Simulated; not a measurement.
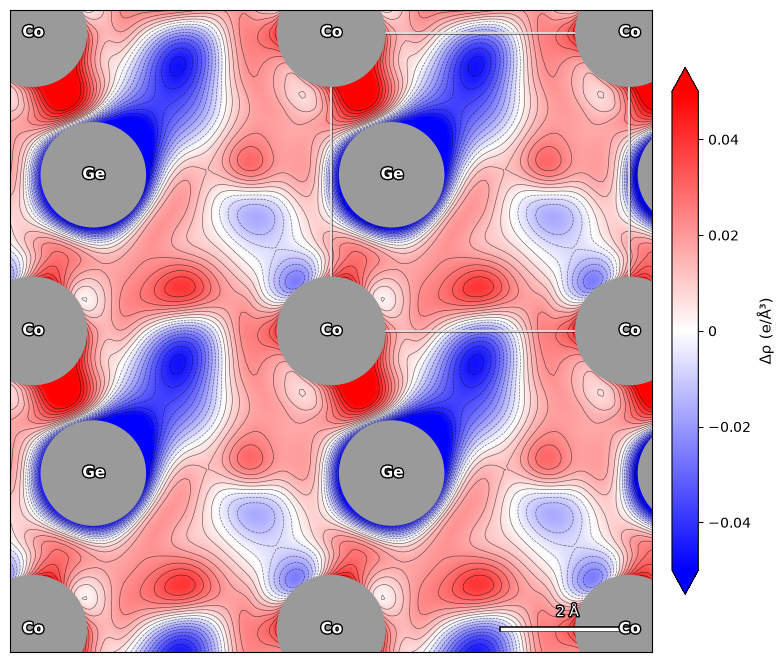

The picture shows: CoGe. Density of the crystal less the sum of free-atom densities: a map on the (100) plane of the conventional cell, with grey discs over the atomic cores. Cores are masked to 0.8 Å (Co) and 0.8 Å (Ge).

Space group P2_13; the calculation finds a residual pressure of about 7 GPa at this fixed cell; computed without spin polarisation. The cell comes from a database of computed structures, not from a measurement.

Method: DFT PBE, scalar-relativistic, plane waves, PAW.

Core electrons are frozen (PAW), so the fields are smoothed inside the atomic spheres.

```yaml
crystal:
  lattice:
    - [4.57947, 0.00000, 0.00000]
    - [0.00000, 4.57947, 0.00000]
    - [0.00000, 0.00000, 4.57947]
  atoms:
    - { symbol: Co, position: [0.13683, 0.13683, 0.13683] }
    - { symbol: Co, position: [0.36317, 0.86317, 0.63683] }
    - { symbol: Co, position: [0.63683, 0.36317, 0.86317] }
    - { symbol: Co, position: [0.86317, 0.63683, 0.36317] }
    - { symbol: Ge, position: [0.83981, 0.83981, 0.83981] }
    - { symbol: Ge, position: [0.66019, 0.16019, 0.33981] }
    - { symbol: Ge, position: [0.33981, 0.66019, 0.16019] }
    - { symbol: Ge, position: [0.16019, 0.33981, 0.66019] }
```

Q: Describe the bonding charge.

A: Co–Ge (2.36 Å): Δρ is +0.05 e/Å³ at the midpoint.
- Co–Co (2.81 Å): Δρ is about zero at the midpoint (this contact isn't in the plane drawn).
- Ge–Ge (2.84 Å): Δρ is −0.007 e/Å³ at the midpoint (this contact isn't in the plane drawn).
- Over the whole cell, outside the masked cores, the largest gain lies at the edge of the masked core of Co, and the largest loss lies at the edge of the masked core of Ge.
- In all about 0.16 e an atom is rearranged against the free atoms.
- Bader charges: Co −0.13 and Ge +0.13 e. Among metals such charges hang on how the charge between the atoms is shared out.

Cost of the run: 110 s on 2 threads of Arm Neoverse N1 (shared host), peak memory 0.53 GiB.
